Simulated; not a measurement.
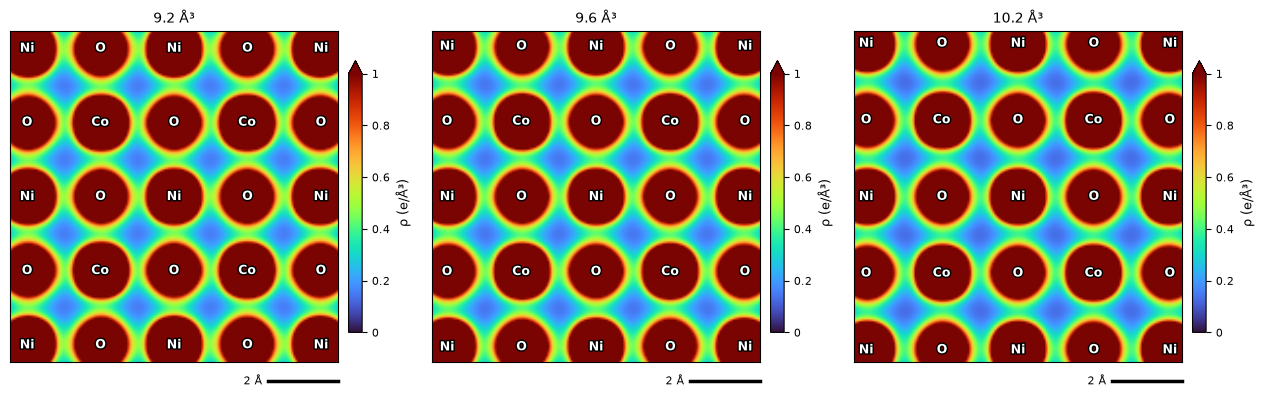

CoNiO2. The valence pseudo-density of cells scaled evenly to different volumes (given per atom above each panel), on the (11̄0) plane of each (indices in the axes of the cell below), at one length scale and on one colour scale.

A structure from a database of computed crystals, not necessarily the ambient phase; spin-polarised.

All numbers below come from an electronic-structure code, Kohn-Sham DFT of a periodic cell, LDA, built-in PAW.

The density is the valence pseudo-density of a PAW calculation; it isn't the true density close to the nuclei.

The largest cell:

```cif
data_structure
_symmetry_space_group_name_H-M 'P 1'
_symmetry_Int_Tables_number 1
_cell_length_a 3.0735
_cell_length_b 3.0735
_cell_length_c 4.3051
_cell_angle_alpha 90.000
_cell_angle_beta 90.000
_cell_angle_gamma 90.000
_cell_volume 40.67
loop_
_atom_site_label
_atom_site_type_symbol
_atom_site_fract_x
_atom_site_fract_y
_atom_site_fract_z
_atom_site_occupancy
Ni1 Ni 0.00000 0.00000 0.00000 1
Co1 Co 0.50000 0.50000 0.50000 1
O1 O 0.00000 0.00000 0.50000 1
O2 O 0.50000 0.50000 0.00000 1
```

| volume (Å³/atom) | Co–O contact in the plane (Å) | ρ at its midpoint (e/Å³) | pressure (GPa) | largest moment (μB) | 
| --- | --- | --- | --- | --- |
| 9.21 | 2.083 | 0.452 | −17.2 | 2.19 | 
| 9.59 | 2.111 | 0.447 | −22.2 | 2.37 | 
| 9.78 | 2.125 | ? | ? | ? | 
| 10.17 | 2.153 | 0.409 | −28.3 | 2.48 | 

What values belong in the row with question marks?

Answer. Over the known rows ln ρ falls by 1.48 per Å of Co–O distance (a least-squares line), which gives 0.430 e/Å³ at 2.125 Å; the calculation gives 0.434 e/Å³. For the pressure, a straight line in volume between the neighbouring rows gives −24.2 GPa; the calculation gives −24.6, lower because pressure rises ever faster on compression. For the largest moment, a straight line in volume between the neighbouring rows gives 2.41 μB; the calculation gives 2.41.

Time and hardware: 4 timed runs behind this (LDA single point; inputs of 4 atoms) took 7.7 to 9.8 s of wall time each, on 2 threads of Arm Neoverse V2. Launch command: `dft run input.yaml --threads 2 --pin off --max-ram 5632MiB --backend cpu --events-out ev --progress --plain --runs-dir out`. The hosts were shared, so the times are rough. The program was a development build.
